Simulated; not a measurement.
# Run report: InGa$_{3}$N$_{4}$, geometry relaxation (part 2 of 2)

Continued. System: InGa$_{3}$N$_{4}$ (P3m1, 8 atoms in the cell). Method: DFT r2SCAN, scalar-relativistic, plane waves, PAW, no spin polarisation; cutoff 500 eV, 12×12×4 k-mesh, Gaussian smearing of 0.02 eV. The structure derives from a Materials Project entry. It belongs to a series of runs on one base structure; here: relaxed at 12 GPa.

Geometry of the input (Å; fractional positions):
```
3.2000  0.0000  0.0000
-1.6000  2.7713  0.0000
0.0000  0.0000  10.5090
In 0.0000  0.0000  0.9977
Ga 0.6667  0.3333  0.2597
Ga 0.6667  0.3333  0.7377
Ga 0.0000  0.0000  0.4985
N  0.6667  0.3333  0.0804
N  0.6667  0.3333  0.5560
N  0.0000  0.0000  0.3169
N  0.0000  0.0000  0.7950
```

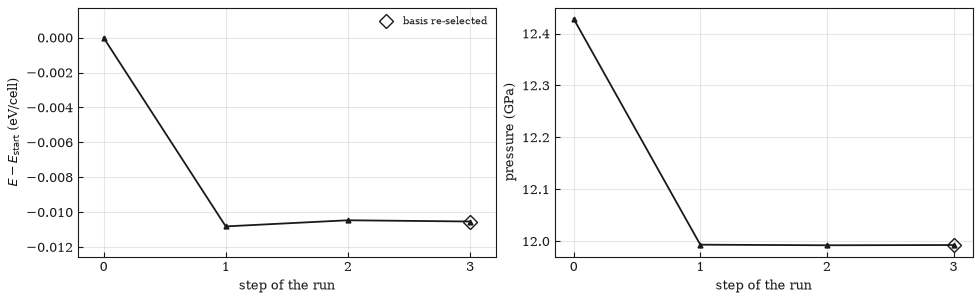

Figure 1. Progress of the relaxation, step by step (the first geometry is step 0 here and step 1 in the log). The largest move relative to the cell is that of In1, 0.009 Å. Largest moves by element: In 0.009 Å, N 0.006 Å, Ga 0.003 Å. The energy falls by 10.5 meV per cell of the calculation in 2 geometry steps. The largest force component goes from 0.23 to 0.0068 eV/Å. Pressure: 12.43 GPa at the start and 11.99 GPa at the end. A last SCF at the same geometry on a re-selected plane-wave basis shifts the energy by −0.1 meV per cell of the calculation. (Atoms are counted from 1 in the order of the input.)

```
basis re-selected at this cell: Δ(F+E_penalty+E_count) = -7.061e-5 eV, ΔP = +0.000 GPa vs the last step (what re-selecting the basis moved, of the pressure what is left beyond the Pulay correction that the steps carried, after the strain that the cell walked since its last selection, with what the two solves' SCF thresholds leave and, on support functions, any second-order correction that the steps lacked; it is no measure of the basis error at this ecutwfc). This SCF's stress stands 8.78e-3 GPa from its target on what of the cell is left free (relax.cell.stress_tol is 8.00e-2 GPa) and its largest allowed force component is 6.75e-3 eV/Å (relax.f_tol is 8.00e-3 eV/Å): within both
SCF converged after 5 iterations
Free energy (F): -18525.274884 eV
Harris-Foulkes:  -18525.274884 eV  (|F-HF|=2.11e-10)
Internal energy: -18525.274884 eV  (E = F + TS)
E sigma→0 (E₀):  -18525.274884 eV
Fermi energy:    11.409013 eV
--- Per-component energies (eV) ---
  E_band       = 2.640608
  E_kinetic    = 1125.512304
  E_local      = -7069.585829  (includes V_loc(G=0)·N_el)
  E_nonlocal   = 1846.212300
  E_hartree    = 3192.469740
  E_xc         = -628.093029
  E_vxc        = -624.993043  (∫ρ·V_xc dr)
  E_paw        = -10729.303952  (= ΣΔE_a)
  E_vpaw       = -1695.120902  (= ΣTr[D̂ρ^β])
  E_aug_tail   = -0.000046  (compensation charges beyond the density's cutoff)
  E_vtau       = 35.676013  (kinetic-family band-sum trace: ∫τ·v_τ [+ j·A + Jᵃ·Aᵃ] dr)
  E_ewald      = -6261.374450
  E_core_change = -1.111922  (= ΣΔE_core)
  E_smearing   = -0.000000  (= −TS)
  E_closure    = 0.000000  (closes the sum)
  Σ components = -18525.274884   (vs F -18525.274884, Δ=0.00e0)
--- Forces (eV/Å), atoms counted from 1 ---
  atom   1  In     0.00000000    -0.00000000    -0.00134121
  atom   2  Ga     0.00000000     0.00000000    -0.00045486
  atom   3  Ga     0.00000000     0.00000000     0.00512564
  atom   4  Ga     0.00000000    -0.00000000     0.00675772
  atom   5  N      0.00000000    -0.00000000     0.00192412
  atom   6  N     -0.00000000     0.00000000    -0.00573834
  atom   7  N      0.00000000    -0.00000000    -0.00554233
  atom   8  N      0.00000000    -0.00000000    -0.00070360
  max |Σ_I F_I| component: 2.71e-5 eV/Å
--- Stress (GPa, compression-positive) ---
       11.991222       0.000000       0.000000
       -0.000000      11.991222      -0.000000
        0.000000      -0.000000      11.995500
  P = ⅓ Tr σ = 11.9926 GPa (119.926 kbar)
--- Band table (eV; the first three rows and the last of 69) ---
  k-point 0: bands = ["-6.6112", "-6.0967", "-5.8890", "-5.5656", "-3.7851", "-3.7851", "-3.6636", "-3.6172", "-3.6172", "-3.4881", "-3.4881", "-3.4519", "-3.4519", "-3.3878", "-3.3878", "-3.2504", "-3.2407", "-3.2407", "-3.1786", "-3.0581", "-3.0581", "-2.9059", "-2.9059", "-1.8710", "3.0838", "6.2783", "6.4601", "9.0815", "9.0815", "9.5916", "9.5916", "9.9384", "9.9384", "10.2495", "10.7710", "10.7710", "12.0468", "14.6660", "14.9519", "15.1432", "18.4217", "19.9888", "20.4679", "20.7412"]
  k-point 1: bands = ["-6.5898", "-6.1610", "-5.8504", "-5.5645", "-3.7851", "-3.7851", "-3.6583", "-3.6172", "-3.6172", "-3.4887", "-3.4887", "-3.4503", "-3.4503", "-3.4186", "-3.3887", "-3.3887", "-3.2407", "-3.2407", "-3.0581", "-3.0581", "-2.9059", "-2.9059", "-2.8887", "-2.0358", "3.3816", "5.2025", "7.5627", "9.0969", "9.0969", "9.5399", "9.5399", "9.7246", "9.9835", "9.9835", "10.7622", "10.7622", "12.4708", "14.2946", "14.9654", "15.2871", "18.4865", "20.1641", "20.4712", "20.7335"]
  k-point 2: bands = ["-6.5640", "-6.2184", "-5.8232", "-5.5634", "-3.7852", "-3.7852", "-3.6509", "-3.6173", "-3.6173", "-3.4893", "-3.4893", "-3.4885", "-3.4486", "-3.4486", "-3.3897", "-3.3897", "-3.2408", "-3.2408", "-3.0581", "-3.0581", "-2.9058", "-2.9058", "-2.5780", "-2.3202", "4.0858", "4.2308", "8.6370", "8.7851", "9.1146", "9.1146", "9.4932", "9.4932", "10.0219", "10.0219", "10.7531", "10.7531", "12.9406", "13.8845", "14.9656", "15.3689", "18.5513", "20.3064", "20.7254", "20.7259"]
  k-point 68: bands = ["-5.7289", "-5.6186", "-5.5631", "-5.3380", "-3.7022", "-3.5812", "-3.5793", "-3.5244", "-3.4744", "-3.3643", "-3.3627", "-3.3362", "-3.2877", "-3.2521", "-3.1753", "-3.1559", "-3.0798", "-3.0694", "-3.0506", "-3.0086", "-1.7629", "-1.6597", "-1.5231", "-0.5885", "4.0926", "4.2619", "4.4967", "4.9433", "5.3532", "5.4491", "6.9380", "7.4956", "7.8199", "8.0882", "8.1813", "8.2543", "15.9663", "16.8806", "17.3162", "17.4017", "18.3928", "18.6859", "18.8042", "19.3671"]
--- Relaxed structure (3 steps of the walk, 3 accepted, 1 SCFs on fresh bases) ---
  F+E_penalty+E_count = -18525.27488381 eV   max|allowed force component| = 6.754e-3 eV/Å   (the final SCF, on the basis selected at the relaxed cell)
  cell:  # Å, volume = 93.3112 Å³
    - [3.198553601147051, -5.381062292278117e-20, 6.042445077333739e-19]
    - [-1.5992768005735254, 2.770028673959545, -3.0212225386668693e-19]
    - [1.984369969221058e-18, 4.7617393767837473e-33, 10.531638113562535]
  atoms:
    - { symbol: In, position: [-2.80620321622147e-17, 2.4077414492893663e-33, 0.9968602075699049] }
    - { symbol: Ga, position: [0.6666666666666667, 0.3333333333333333, 0.26001205589832604] }
    - { symbol: Ga, position: [0.6666666666666667, 0.3333333333333333, 0.7375267449931019] }
    - { symbol: Ga, position: [-2.77337967172826e-17, 2.3020498522971086e-34, 0.49858154879483624] }
    - { symbol: N, position: [0.6666666666666667, 0.3333333333333333, 0.0809120128883306] }
    - { symbol: N, position: [0.6666666666666667, 0.3333333333333333, 0.5560174451085668] }
    - { symbol: N, position: [-2.7679959680042903e-17, -1.4478300957843257e-36, 0.3171224620568347] }
    - { symbol: N, position: [-2.78276646205005e-17, -9.280590913977654e-34, 0.7947685227900991] }
```

Trajectory as extended XYZ (Å, eV, eV/Å), 4 frames, from step=1 to step=4
```
8
Lattice="3.2000 0.0000 0.0000 -1.6000 2.7713 0.0000 0.0000 0.0000 10.5090" Properties=species:S:1:pos:R:3:forces:R:3 step=1 energy=-18525.26435 pressure_GPa=12.43
In    0.0000    0.0000   10.4848    0.0000   0.0000  -0.2270
Ga    1.6000    0.9238    2.7290    0.0000   0.0000   0.0722
Ga    1.6000    0.9238    7.7520    0.0000   0.0000   0.0630
Ga    0.0000    0.0000    5.2390    0.0000   0.0000   0.0563
N     1.6000    0.9238    0.8446    0.0000   0.0000   0.1427
N     1.6000    0.9238    5.8429    0.0000   0.0000  -0.0544
N     0.0000    0.0000    3.3305    0.0000   0.0000  -0.0631
N     0.0000    0.0000    8.3543    0.0000   0.0000   0.0103
8
Lattice="3.1995 0.0000 0.0000 -1.5997 2.7708 0.0000 0.0000 0.0000 10.5262" Properties=species:S:1:pos:R:3:forces:R:3 step=2 energy=-18525.27516 pressure_GPa=11.99
In    0.0000    0.0000   10.4937    0.0000   0.0000  -0.0107
Ga    1.5997    0.9236    2.7373    0.0000   0.0000   0.0010
Ga    1.5997    0.9236    7.7634    0.0000   0.0000   0.0142
Ga    0.0000    0.0000    5.2486    0.0000   0.0000   0.0144
N     1.5997    0.9236    0.8511    0.0000   0.0000   0.0101
N     1.5997    0.9236    5.8526    0.0000   0.0000  -0.0142
N     0.0000    0.0000    3.3383    0.0000   0.0000  -0.0203
N     0.0000    0.0000    8.3652    0.0000   0.0000   0.0058
8
Lattice="3.1986 0.0000 0.0000 -1.5993 2.7700 0.0000 0.0000 0.0000 10.5316" Properties=species:S:1:pos:R:3:forces:R:3 step=3 energy=-18525.27481 pressure_GPa=11.99
In    0.0000    0.0000   10.4986    0.0000   0.0000  -0.0014
Ga    1.5993    0.9233    2.7384    0.0000   0.0000  -0.0003
Ga    1.5993    0.9233    7.7674    0.0000   0.0000   0.0051
Ga    0.0000    0.0000    5.2509    0.0000   0.0000   0.0068
N     1.5993    0.9233    0.8521    0.0000   0.0000   0.0019
N     1.5993    0.9233    5.8558    0.0000   0.0000  -0.0057
N     0.0000    0.0000    3.3398    0.0000   0.0000  -0.0056
N     0.0000    0.0000    8.3702    0.0000   0.0000  -0.0007
8
Lattice="3.1986 0.0000 0.0000 -1.5993 2.7700 0.0000 0.0000 0.0000 10.5316" Properties=species:S:1:pos:R:3:forces:R:3 step=4 energy=-18525.27488 pressure_GPa=11.99
In    0.0000    0.0000   10.4986    0.0000   0.0000  -0.0013
Ga    1.5993    0.9233    2.7384    0.0000   0.0000  -0.0005
Ga    1.5993    0.9233    7.7674    0.0000   0.0000   0.0051
Ga    0.0000    0.0000    5.2509    0.0000   0.0000   0.0068
N     1.5993    0.9233    0.8521    0.0000   0.0000   0.0019
N     1.5993    0.9233    5.8558    0.0000   0.0000  -0.0057
N     0.0000    0.0000    3.3398    0.0000   0.0000  -0.0055
N     0.0000    0.0000    8.3702    0.0000   0.0000  -0.0007
```

The run behind this (8 atoms in its input) needed 2.1 min of wall time on 2 threads of AMD EPYC 7R43 (Zen 3), with a peak memory of 0.75 GiB. Launch command: `dft run input.yaml --threads 2 --pin off --max-ram 5120MiB --backend cpu --events-out ev --progress --plain --runs-dir out`. The host was shared, and the program was a development build.
